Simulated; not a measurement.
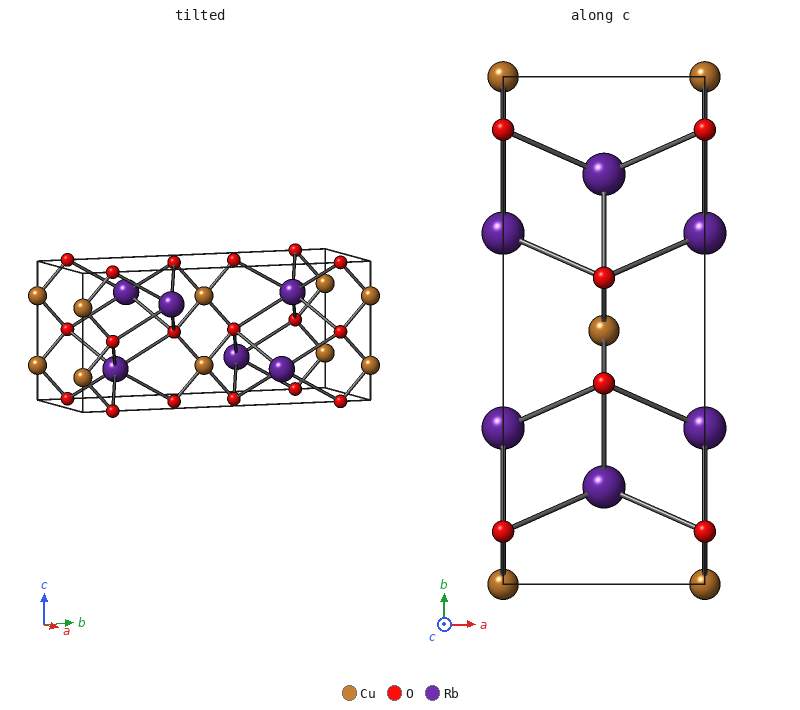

Ball-and-stick representation of a periodic structure, projected slightly off an axis and along the c axis. The parallelepiped is the conventional unit cell. Cell: a = 4.79 Å, b = 12.03 Å, c = 5.44 Å, α = 90.00°, β = 90.00°, γ = 90.00°.

The geometry is that of a structure as deposited in the Crystallography Open Database, scaled to 100.3 % of the listed volume, without relaxation. A calculation with the program used it as input.

**Caption:**

The formula is RbCuO₂. The atoms follow space group Cmcm (No. 63); the Bravais lattice is base-centred orthorhombic. Counting shared atoms by their share gives 4 Rb, 4 Cu, 8 O, or 16 atoms. Cu is linked to four O in a square planar arrangement at about 1.8 Å. Around each O lie three Rb and two Cu in a distorted trigonal bipyramidal arrangement (about 2.8 to 2.9 Å to Rb, 1.8 Å to Cu). Rb bonds to six O at about 2.8 to 2.9 Å. Some metal-metal contacts may not be counted. With all bonds counted the structure is a three-dimensional framework. Leaving out the bonds to Rb, what remains is CuO2 chains along [001].

Results below were computed with an electronic-structure code, DFT, PAW plane waves, PBE+U; the settings were 420 eV cutoff, k-points about 0.24 Å⁻¹ apart, cold smearing of 0.041 eV, U_eff = 1.25 eV on Cu d, no spin polarisation.

**How large a gap does the method give, if there is one?**

A semiconductor at this level, with a gap of 1.04 eV on the k-mesh.

**List the Bader charges.**

Rb +0.85 e; Cu +1.12 e; O -0.98 e.

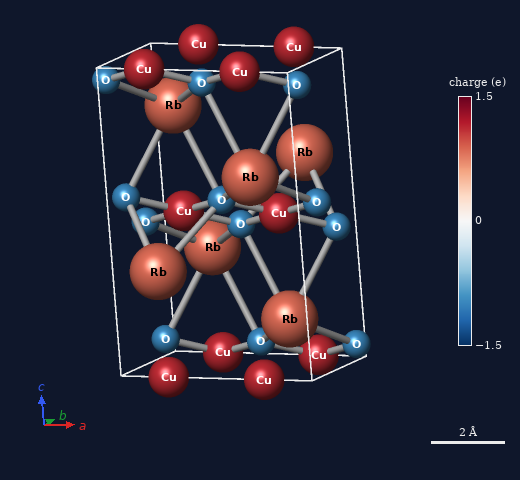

The atoms coloured by those charges. The run's cell of 16 atoms is drawn in a reduced setting, so axes and origin can differ from the first picture.

**Do the forces and the stress vanish for this geometry?**

No. The largest force is 0.34 eV/Å, on Cu. The pressure is 0.8 GPa. The stress isn't hydrostatic: its largest component is 1.5 GPa in size.

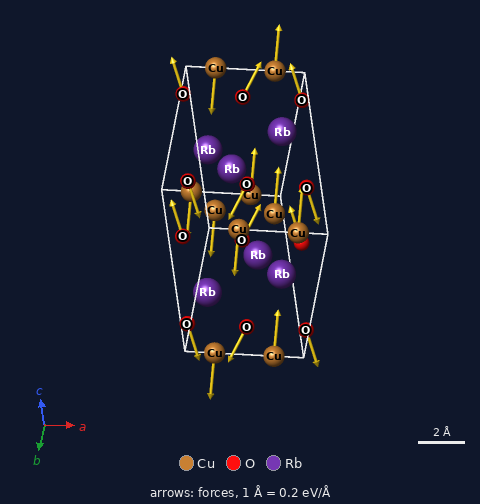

The forces as arrows. The run's cell of 16 atoms is drawn in a reduced setting, so axes and origin can differ from the first picture.

The run behind this (16 atoms in its input) took 4.4 min of wall time on one thread (processor not recorded). The program was a development build.
